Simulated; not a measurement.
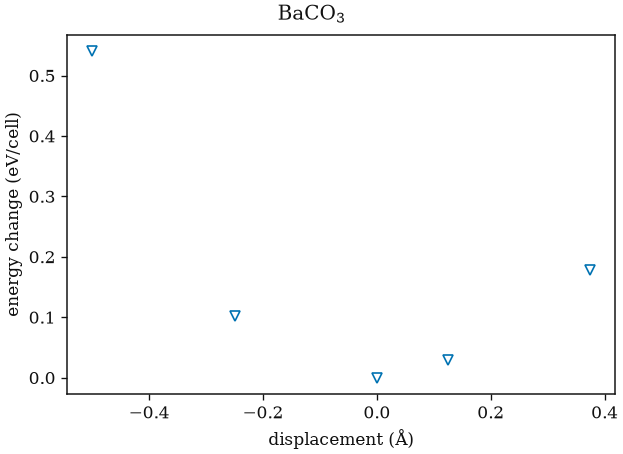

The picture above shows the energy change against displacement for BaCO₃, space group R3m (No. 160).

Starting cell:
```xyz
5
Lattice="2.6879 1.5519 2.9999 -2.6879 1.5519 2.9999 0.0000 -3.1038 2.9999" Properties=species:S:1:pos:R:3 pbc="T T T"
Ba    0.0000    0.0000    0.2464
C     0.0000    0.0000    4.2061
O    -1.1177   -0.6453    4.1797
O     1.1177   -0.6453    4.1797
O     0.0000    1.2906    4.1797
```

Method: all atoms of one element of a crystal moved along a line, all else fixed, by plane-wave density functional theory with PAW datasets, free energies less that of the undisturbed cell, pressure positive in compression; scalar-relativistic. Level: PBE, no spin polarisation.

- wave cutoff: 420 eV
- k mesh: 6×6×6
- occupations: Gaussian
- smearing width: 0.05 eV
- k shift: (0, 0, 0) (mesh steps)
- start: as given
- moved element: Ba
- direction: (0, 0, 1) (Cartesian unit vector)

From this curve and the settings, what does the calculation give for the force along the direction (sum over moved atoms), pressure and gap on the k mesh at the same points?

The force along the direction (sum over moved atoms) falls from 2.67 eV/Å at displacement −0.500 Å to −0.73 eV/Å at 0.375 Å, and changes sign near −0.02 Å. The pressure goes from 8.493 GPa at displacement −0.500 Å to 2.491 GPa at 0.375 Å, not monotonically, with a low of 2.008 GPa at 0.125 Å. The gap on the k mesh stays open and runs from 4.713 eV at displacement −0.500 Å to 4.449 eV at 0.375 Å.

| displacement (Å) | force along the direction (sum over moved atoms) (eV/Å) | pressure (GPa) | gap on the k mesh (eV) |
| --- | --- | --- | --- |
| −0.500 | 2.67 | 8.493 | 4.713 |
| −0.250 | 0.97 | 4.099 | 4.666 |
| 0.000 | −0.07 | 2.228 | 4.697 |
| 0.125 | −0.39 | 2.008 | 4.627 |
| 0.375 | −0.73 | 2.491 | 4.449 |

Caveats: reference crystal is not relaxed.

Cost: 5 of the runs behind this (PBE single point; inputs of 5 atoms) needed 4.6 s of wall time each, on one thread (processor not recorded). The program was a development build.
